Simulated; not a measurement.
System: CsPH$_{2}$O$_{4}$.

Input

```
crystal:
  lattice:
    - [4.8762565815, 0.0, 0.0]
    - [0.0, 6.25788683, 0.0]
    - [-2.2361560024, 0.0, 7.5309817623]
  atoms:
    - { symbol: Cs, position: [0.26300319, 0.21936916, 0.73475513] }
    - { symbol: Cs, position: [0.73699681, 0.71936916, 0.26524487] }
    - { symbol: H, position: [0.03644184, 0.98380099, 0.02436037] }
    - { symbol: H, position: [0.96355816, 0.48380099, 0.97563963] }
    - { symbol: H, position: [0.68019393, 0.22356684, 0.35464313] }
    - { symbol: H, position: [0.31980607, 0.72356684, 0.64535687] }
    - { symbol: P, position: [0.20782957, 0.23023539, 0.23813543] }
    - { symbol: P, position: [0.79217043, 0.73023539, 0.76186457] }
    - { symbol: O, position: [0.21344612, 0.01927809, 0.13000021] }
    - { symbol: O, position: [0.78655388, 0.51927809, 0.86999979] }
    - { symbol: O, position: [0.20673608, 0.42363879, 0.12245247] }
    - { symbol: O, position: [0.79326392, 0.92363879, 0.87754753] }
    - { symbol: O, position: [0.027682, 0.72372723, 0.67409218] }
    - { symbol: O, position: [0.972318, 0.22372723, 0.32590782] }
    - { symbol: O, position: [0.49684679, 0.21988351, 0.39048692] }
    - { symbol: O, position: [0.50315321, 0.71988351, 0.60951308] }
kpoints:
  mp_grid: { grid: [5, 4, 3] }
scf:
  occupations: { method: fermi_dirac, width: 0.02 }
hamiltonian:
  xc: pbe
  pseudopotentials: { kind: paw_fr }
output:
  forces: true
  stress: true
  populations: true
  efg:
    quadrupole_moments_barn: { Cs: -0.00343, H: 0.00285783, O: -0.02558 }
    contact_densities: true
  write_density: true
  write_potential: true
  elf: true
  volumetric_format: npy
magnetization:
  noncollinear: true
  spin_orbit: true
```

Run with:

```sh
dft run input.yaml --threads 1 --pin off --max-ram 2560MiB --backend cpu --events-out ev --progress --plain --runs-dir out
```

Below, planes, directions and counts refer to the conventional cell (a = 4.88 Å, b = 6.26 Å, c = 7.86 Å, α = 90.00°, β = 106.54°, γ = 90.00°).

Space group P2₁; a structure from a database of computed crystals, not necessarily the ambient phase; not relaxed (largest force 0.9 eV/Å); computed pressure about 5 GPa in this cell.

These are results of DFT, PBE, plane-wave PAW, default files, with spin-orbit coupling, not measurements.

Question: What can the converged valence pseudo-density and electron localisation function tell about the bonding?

Answer: P–O (1.50 Å): ρ at the midpoint is about 1.9 e/Å³; the ELF peaks at about 0.85 between the atoms (a shared but strongly polarised pair).
Cs–O (3.12 Å): ρ at the midpoint is about 0.11 e/Å³, with its minimum of 0.09 e/Å³ about 1.7 Å from Cs; the ELF is about 0.10 at the midpoint; an ionic contact with no shared pair.
P–O (1.57 Å): the density is about 1.7 e/Å³ at the midpoint; the ELF peaks at about 0.85 between the atoms.
Cs–O (3.22 Å): ρ is about 0.09 e/Å³ halfway, with its minimum of 0.07 e/Å³ about 1.8 Å from Cs; the ELF is about 0.10 at the midpoint; a closed-shell, largely ionic contact.

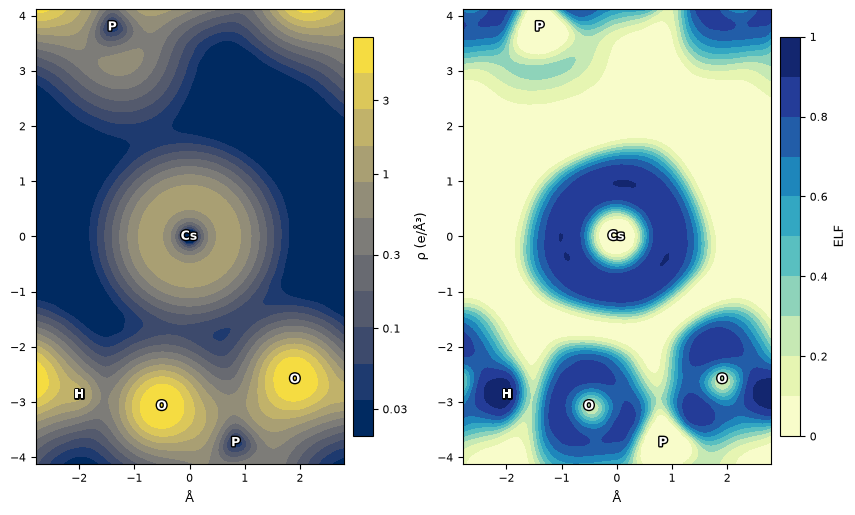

Computed valence pseudo-density and electron localisation function on the (010) plane of the conventional cell, in this order. 

In a PAW calculation such maps are meaningful between the atoms, not at the nuclei.

Time and hardware: the run behind this (16 atoms in its input) needed 4.7 min of wall time on one thread of AMD EPYC 7R13 (Zen 3). The host was shared, and the program was a development build.
